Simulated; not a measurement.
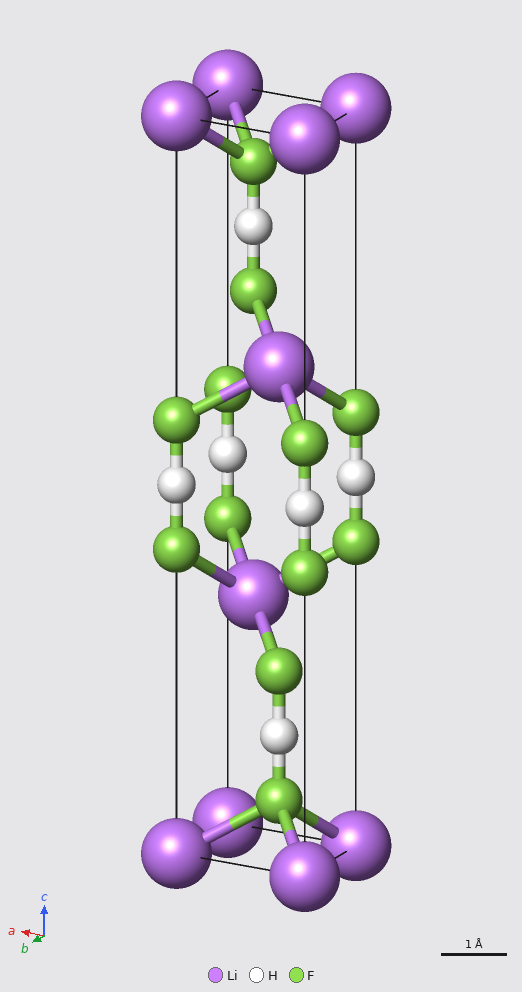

A ball-and-stick rendering, viewed from a general direction. Thin lines show the conventional unit cell, with boundary atoms drawn in all their periodic places.

LiHF₂, space group R-3m (No. 166), a = 2.89 Å, b = 2.89 Å, c = 11.69 Å, α = 90.00°, β = 90.00°, γ = 120.00°.

Setup: DFT LDA, scalar-relativistic, plane waves, PAW; cutoff 420 eV, k-points about 0.29 Å⁻¹ apart, Gaussian smearing of 0.05 eV, no spin polarisation.

Question: What is the band gap, if any?

Answer: An insulator at this level, with a gap of 8.68 eV on the k-mesh (the true edges may lie between mesh points, so the gap can be somewhat smaller).

Question: Give the pressure and its sign.

Answer: The computed pressure is 24.1 GPa (compressed: it would expand). The stress isn't hydrostatic: its largest component is 65.7 GPa in size.

The starting point was a structure listed in the Materials Project. The cell was then strained or its atoms displaced on purpose. It was run through an electronic-structure code as a DFT input.

At this level of theory the cell isn't at rest (compressed, at 24 GPa and forces up to 4.1 eV/Å), so its distances can differ from those at equilibrium, the more so the softer the solid.

Time and hardware: the LDA single point behind this (4 atoms in its input) took 1.9 s of wall time on one thread (processor not recorded). The program was a development build.
